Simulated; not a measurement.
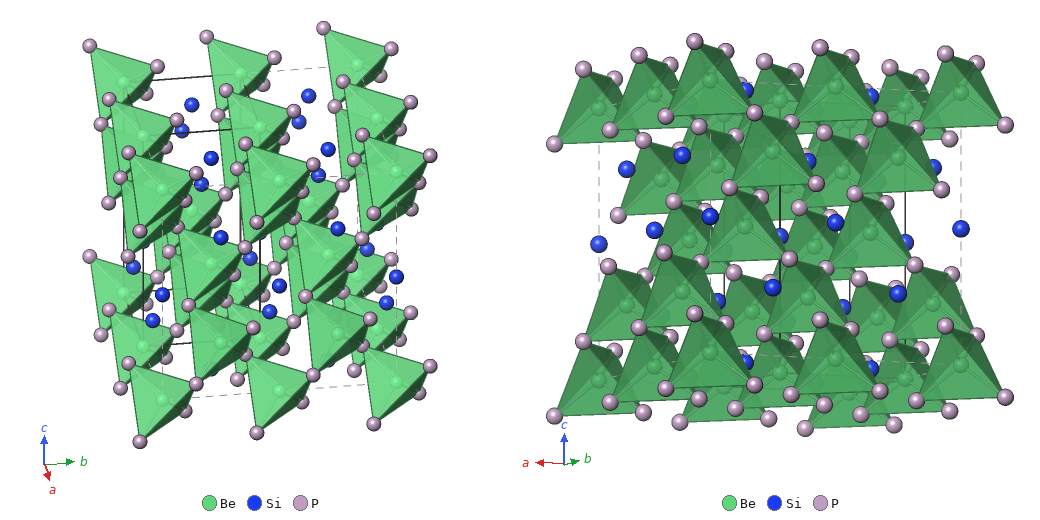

Polyhedra are drawn about Be (bonds: Be–P below 2.4 Å); other atoms are plain spheres. Two views of the same piece.

BeSiP2 (space group I-42d, No. 122). Coordinates: coordinates from a relaxation with the program, DFT PBE, scalar-relativistic, plane waves, PAW.

> What figure surrounds each Be atom, and what does it share with the other drawn polyhedra?

Be: BeP4 tetrahedron, sharing corners with four neighbours.

> What is the connectivity of the polyhedra: isolated, groups, chains, layers or framework?

They form a three-dimensional framework of corner-sharing tetrahedra.

> How far apart are the centres of linked polyhedra?

Centre to centre across a shared corner: 3.62 Å.

Timing: the PBE cell relaxation behind this (8 atoms in its input) took 94 s of wall time on one thread of Arm Neoverse V1, with a peak memory of 0.47 GiB. The host was shared with other jobs. The program was a development build.
